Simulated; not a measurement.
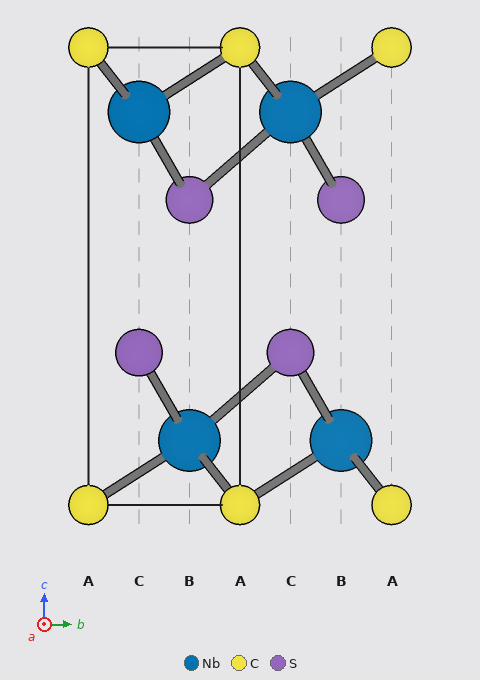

Projection along an edge of the hexagonal mesh, stacking direction c upwards. The dashed lines mark the three columns A (0, 0), B (1/3, 2/3) and C (2/3, 1/3). The sequence starts with the first layer at or above the cell's origin.

System Nb₂CS₂ (space group P-3m1, No. 164); source of the atomic positions: a calculation's input that goes back to an entry of the Crystallography Open Database (an earlier step may have relaxed or displaced it).

Question: List the layers of one repeat.

Answer: C(A) – Nb(B) – S(C) – S(B) – Nb(C) (five layers in 8.55 Å).

Timing: the PBEsol single point behind this (5 atoms in its input) needed 31 s on one thread (processor not recorded). The program was a development build.
